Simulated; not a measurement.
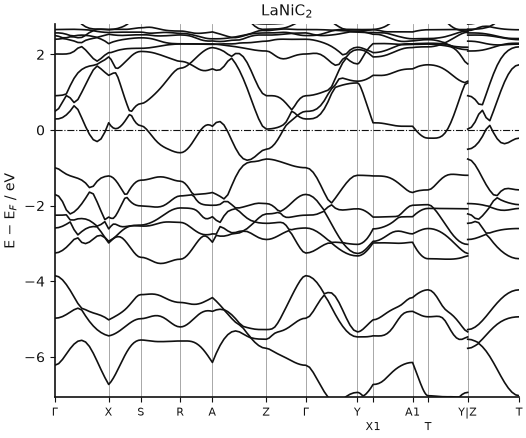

Band structure. Energies are counted from the Fermi level.

System: LaNiC₂, space group Amm2, 4 atoms in the primitive cell; a = 4.00 Å, b = 3.81 Å, c = 3.81 Å, α = 73.13°, β = 90.00°, γ = 90.00°.

PBEsol, built-in PAW, collinear spin, ferromagnetic start that ends with little or no moment, no spin-orbit coupling, 7×7×7 k mesh, 420 eV cutoff, Fermi-Dirac smearing of 0.05 eV.

Metal, semiconductor or insulator?

A metal: bands cross the Fermi level along this path.

Which levels at Γ lie nearest to the Fermi level?

At Γ the nearest levels lie 1.00 eV below and 0.29 eV above the Fermi level.

The PAW data sets were made with another functional. The cell is at −4 GPa in this functional. The cell is a database's computed one. In reduced coordinates of the cell that was run, X is (0, 0.388, −0.388), S is (0, 0, −0.5), R is (−0.5, 0, −0.5), A is (−0.5, 0.388, −0.388), Z is (−0.5, 0, 0), Y is (0, −0.5, −0.5), X1 is (0, −0.388, −0.612), A1 is (−0.5, −0.388, −0.612) and T is (−0.5, −0.5, −0.5).

Run time: the PBEsol band structure behind this (4 atoms in its input) took 47 s of wall time on 2 threads of Arm Neoverse V2, with a peak memory of 0.51 GiB. The command was `dft run input.yaml --threads 2 --pin off --max-ram 5632MiB --backend cpu --events-out ev --progress --plain --runs-dir out`. The host was shared, and the program was a development build.
